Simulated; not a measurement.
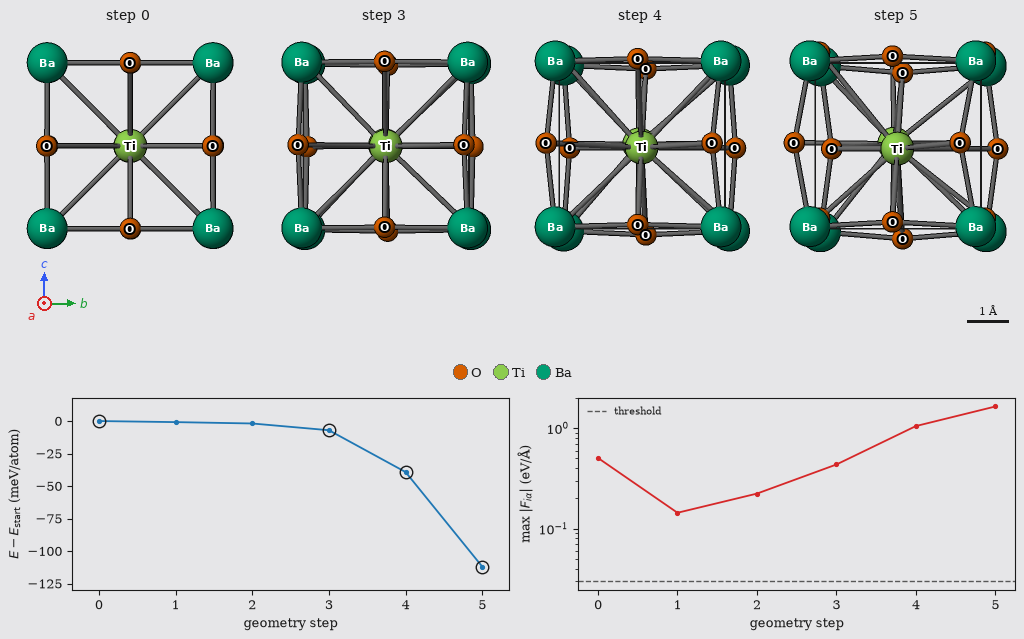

Frames of a relaxation of solid BaTiO3 (set up in Pm-3m), marked on the history of the run. A ball-and-stick model of the cell of the calculation, seen along the a axis.

The start goes back to a measured structure.

Computed with DFT, PAW plane waves, r2SCAN+U. Set-up: plane-wave cutoff 500 eV; k-point mesh 3 × 6 × 6; occupations fermi dirac; smearing width 0.1 eV; collinear spin; atoms relaxed in a fixed cell; force threshold 0.03 eV/Å; at most 80 steps.

**Describe the path.**

The run was cut off at its time limit before the relaxation converged, so the last structure is only a point on the way. The largest move is that of an O atom, 0.51 Å roughly along −b. Largest moves by element: O 0.51 Å, Ba 0.16 Å, Ti 0.13 Å. The cell stays as it was. Near-neighbour distances that change, for instance: O–Ti 2.907 → 3.343 Å, O–Ti 2.902 → 3.291 Å, O–Ti 2.875 → 2.510 Å, O–Ti 2.903 → 3.244 Å. Bond angles that change, for instance: Ba–O–Ba 179.4° → 158.5°, O–Ba–O 179.4° → 158.5°, Ba–O–Ba 179.7° → 164.0°. The space group stays P1 (No. 1). Over 5 geometry steps the energy falls by 112 meV per atom. The largest force component goes from 0.51 to 1.6 eV/Å. The program noted that the start was displaced slightly to test its symmetry. From step 0 to 3: an O atom moves most (0.12 Å), energy −7.1 meV per atom. From step 3 to 4: an O atom moves most (0.20 Å), energy −32.2 meV per atom. From step 4 to 5: an O atom moves most (0.19 Å), energy −72.7 meV per atom.

| step | E − E(0), meV/atom | largest force component, eV/Å |
| --- | --- | --- |
| 0 | 0.00 | 0.5055 |
| 1 | -0.82 | 0.1440 |
| 2 | -1.87 | 0.2235 |
| 3 | -7.06 | 0.4354 |
| 4 | -39.23 | 1.0503 |
| 5 | -111.97 | 1.6451 |

Ba sits on the octahedral site here and Ti on the 12-fold one, the reverse of the real perovskite.

Run time: the run behind this (10 atoms in its input) was stopped at its time limit after 1.8 h of wall time on 2 threads of Arm Neoverse N1, with a peak memory of 1.5 GiB. Command: `dft run input.yaml --threads 2 --pin off --max-ram 4096MiB --backend cpu --events-out ev --progress --plain --runs-dir out`. The host was shared with other jobs. The program was a development build.
